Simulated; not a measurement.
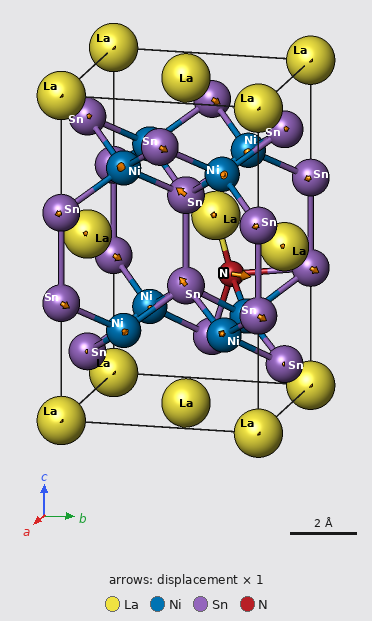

A relaxation of a defect cell of composition La$_{4}$Ni$_{8}$Sn$_{8}$N. The starting structure is drawn; orange arrows show the displacements, at their true length.

A ball-and-stick model of the cell of the calculation, seen slightly off an axis.

Atoms near the defect were shaken at random by about 0.05 Å in each direction, so part of the fall in energy undoes that.

Theory: DFT PBEsol, scalar-relativistic, plane waves, PAW. (plane-wave cutoff 420 eV; k-point mesh 4 × 4 × 2; occupations gaussian; smearing width 0.05 eV; mesh shifted by (0.5, 0.5, 0.5); no spin polarisation; atoms relaxed in a fixed cell; force threshold 0.03 eV/Å; at most 40 steps)

**What happened in the run?**

The N atom moves most: 0.64 Å roughly along +b. By element the largest moves are N 0.64 Å, Sn 0.40 Å, Ni 0.36 Å, La 0.20 Å. The cell stays as it was. Among the contacts that change: La–Sn 3.348 → 3.851 Å, La–N 1.882 → 2.319 Å, La–Ni 3.399 → 3.028 Å, N–Sn 2.531 → 2.172 Å. Among the angles between lasting bonds that change: Ni–N–Ni 105.0° → 139.8°, La–N–Sn 147.6° → 113.1°, Sn–Ni–N 164.5° → 137.5°. After 8 geometry steps the energy has fallen by 2.298 eV per cell of the calculation. Largest force component: 6.3 eV/Å at the start, 0.021 eV/Å at the end. The run took 2.7 min on 8 threads of Intel(R) Xeon(R) 6975P-C (Granite Rapids), with other jobs on the host, peak memory 3.3 GiB.

Limits of the set-up: the cell has an odd number of electrons but was run without spin polarisation; the periodic images lie only 6.3 Å apart, so the values are limited by the cell's size; an element that often carries a moment was run without spin polarisation.
